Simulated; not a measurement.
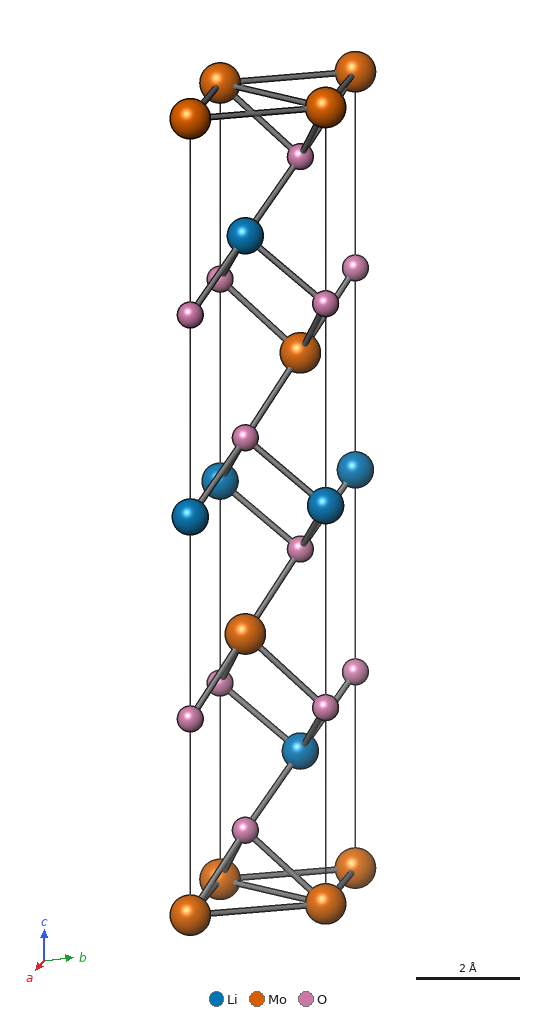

Structure drawing (ball-and-stick), viewed slightly off an axis. The edges of the conventional unit cell are marked.

Cell dimensions are a = 2.77 Å, b = 2.77 Å, c = 16.05 Å, α = 90.00°, β = 90.00°, γ = 120.00°.

Q: Find the formula by counting the atoms in the cell.

A: LiMoO2. The cell holds 3 Li, 3 Mo, 6 O, counting shared atoms by their share.

Q: Which of the Bravais lattices applies?

A: Rhombohedral (trigonal R) lattice; the crystal system is trigonal.

Q: State the space group and its number.

A: R-3m (No. 166), with Li on 3b, Mo on 3a and O on 6c.

Q: In how many dimensions do the bonds extend?

A: With all bonds counted the structure is a three-dimensional framework. Leaving out the bonds to Li, what remains is MoO2 layers parallel to (001).

The starting point was a structure listed in the Materials Project. Earlier steps of the study may have refined or changed the cell and positions. The program was used for an electronic-structure calculation on it.

Time and hardware: the run behind this (4 atoms in its input) took 53 s (wall time) on one thread of Arm Neoverse V2. Command: `dft run input.yaml --threads 1 --pin off --max-ram 4096MiB --backend cpu --events-out ev --progress --plain --runs-dir out`. The host was shared, and the program was a development build.
